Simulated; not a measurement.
A series of calculations on PtRh

### Relaxation

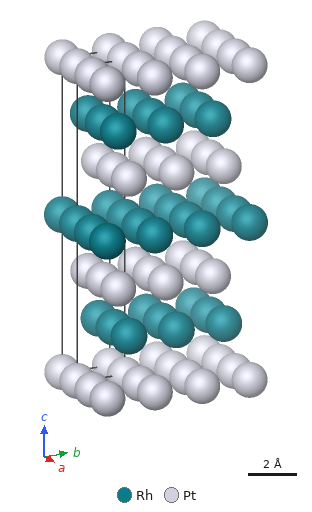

Crystalline PtRh (set up in R-3m), before the relaxation. The picture is a spheres-only view of the conventional cell (3 times the calculation's cell), repeated 3 × 3 × 1 with one cell outlined, seen slightly off an axis. Lengths and directions refer to the drawn axes.

Case: relaxed at -3 GPa.

Level of theory: DFT PBEsol, scalar-relativistic, plane waves, PAW.

Input file:
```yaml
crystal:
  lattice:
    - [1.3761608763, 0.7945268524, 4.4762507518]
    - [-1.3761608763, 0.7945268524, 4.4762507518]
    - [0.0, -1.5890537047, 4.4762507518]
  atoms:
    - { symbol: Rh, position: [0.5, 0.5, 0.5] }
    - { symbol: Pt, position: [0.0, 0.0, 0.0] }
basis:
  ecutwfc: 420
kpoints:
  mp_grid: { grid: [18, 18, 18] }
hamiltonian:
  xc: pbesol
scf:
  occupations: { method: gaussian, width: 0.1 }
output:
  forces: true
  stress: true
  eigenvalues: true
relax:
  adjacent_minimum: "off"
  f_tol: 0.008
  max_steps: 50
  cell: { stress_tol: 0.08, p_target: -3.0 }
```

### Predict the outcome.

The energy falls by 8.7 meV per atom in 2 accepted moves (4 points after the start). With the target pressure of -3 GPa, the enthalpy E + pV changes by −3.8 meV per atom. All forces vanish by symmetry, so only the cell relaxes. Pressure: −7.66 GPa at the start and −2.99 GPa at the end. The line search rejected the trial step at point 1 of the run, counted from 0. The SCF was repeated once at an unchanged geometry on a basis and grid sized afresh for the cell, which shifted the energy by 0.1 meV per atom at most. The atoms keep their places relative to the cell (all moves are under 0.005 Å). The volume changes by −1.8 %, with a = b 2.752 → 2.736 Å (−0.6 %), c 13.429 → 13.348 Å (−0.6 %). Among the contacts that change: Rh1–Pt2 2.745 → 2.729 Å, Pt2–Pt2 2.752 → 2.736 Å, Rh1–Rh1 2.752 → 2.736 Å. The space group stays R-3m (No. 166).

History of the run:

```json
{"step": "0", "E − E(0), meV/atom": "0.00", "pressure, GPa": "-7.66", "volume, Å³/atom": "14.683", "note": ""}
{"step": "1", "E − E(0), meV/atom": "-7.71", "pressure, GPa": "4.31", "volume, Å³/atom": "14.070", "note": "rejected"}
{"step": "2", "E − E(0), meV/atom": "-8.51", "pressure, GPa": "-3.26", "volume, Å³/atom": "14.438", "note": ""}
{"step": "3", "E − E(0), meV/atom": "-8.80", "pressure, GPa": "-2.99", "volume, Å³/atom": "14.424", "note": ""}
{"step": "4", "E − E(0), meV/atom": "-8.67", "pressure, GPa": "-2.99", "volume, Å³/atom": "14.424", "note": "same geometry, new basis"}
```

### Relaxation

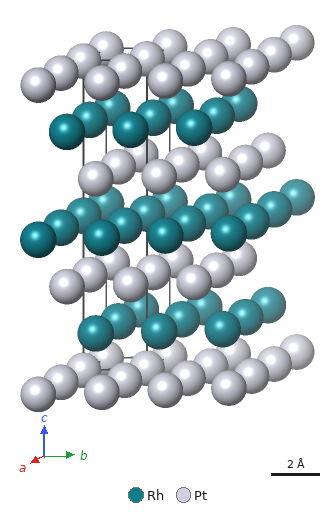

Starting structure of crystalline PtRh (set up in R-3m). Style: spheres-only. Shown: the conventional cell (3 times the calculation's cell), repeated 3 × 3 × 1 with one cell outlined, slightly off an axis. Lengths and directions refer to the drawn axes.

These are results of DFT PBEsol, scalar-relativistic, plane waves, PAW, not measurements.

Input file:
```yaml
crystal:
  lattice:
    - [1.370260657, 0.7911203592, 4.4762400203]
    - [-1.370260657, 0.7911203592, 4.4762400203]
    - [0.0, -1.5822407183, 4.4762400203]
  atoms:
    - { symbol: Rh, position: [0.5, 0.5, 0.5] }
    - { symbol: Pt, position: [0.0, 0.0, 0.0] }
basis:
  ecutwfc: 420
kpoints:
  mp_grid: { grid: [18, 18, 18] }
hamiltonian:
  xc: pbesol
scf:
  occupations: { method: gaussian, width: 0.1 }
output:
  forces: true
  stress: true
  eigenvalues: true
relax:
  adjacent_minimum: "off"
  f_tol: 0.005
  max_steps: 80
  cell: { stress_tol: 0.05 }
```

Where does the relaxation end?

The atoms keep their places relative to the cell (all moves are under 0.005 Å). The drawn cell changes as follows: a = b 2.741 → 2.726 Å (−0.5 %), c 13.429 → 13.302 Å (−0.9 %); the volume changes by −2.0 %. Near-neighbour distances that change, for instance: Rh1–Pt2 2.741 → 2.719 Å, Pt2–Pt2 2.741 → 2.726 Å, Rh1–Rh1 2.741 → 2.726 Å. The space group stays R-3m (No. 166). The energy falls by 5.1 meV per atom in 3 accepted moves (5 points after the start). All forces vanish by symmetry, so only the cell relaxes. Pressure: −5.46 GPa at the start and 0.01 GPa at the end. The line search rejected the trial step at point 1 of the run, counted from 0. The SCF was repeated once at an unchanged geometry on a basis and grid sized afresh for the cell, which shifted the energy by 0.1 meV per atom at most. The run took about 90 core-seconds on a shared host.

After the run, drawn alike:

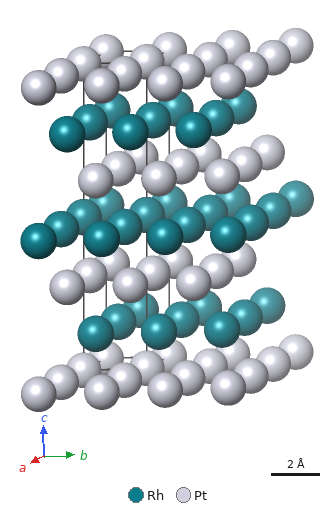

### Series

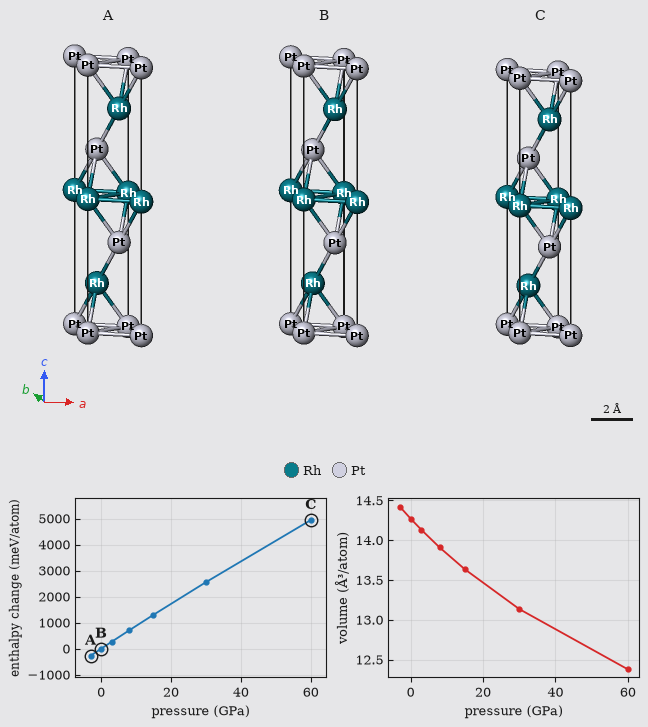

Members of a series of calculations on a crystal of PtRh (set up in R-3m), marked on the first curve. The picture is a ball-and-stick view of the conventional cell (3 times the calculation's cell), seen slightly off an axis. Lengths and directions refer to the drawn axes.

Level of theory: DFT PBEsol, scalar-relativistic, plane waves, PAW. Set-up: plane-wave cutoff 420 eV; k-point mesh 18 × 18 × 18; occupations gaussian; smearing width 0.1 eV; no spin polarisation.

> Describe the series.

The structure is relaxed at several pressures. A (pressure −3.0 GPa): enthalpy change −269 meV/atom, volume 14.42 Å³ per atom. B (pressure 0.0 GPa): enthalpy change 0.0 meV/atom, volume 14.27 Å³ per atom. C (pressure 60.0 GPa): enthalpy change 4941 meV/atom, volume 12.38 Å³ per atom. The rest compares A with C. The drawn cell changes as follows: a = b 2.736 → 2.599 Å (−5.0 %), c 13.348 → 12.695 Å (−4.9 %); the volume changes by −14.2 %. Among the bonded contacts that change: Pt–Pt 2.736 → 2.599 Å, Rh–Rh 2.736 → 2.599 Å, Pt–Rh 2.729 → 2.594 Å.
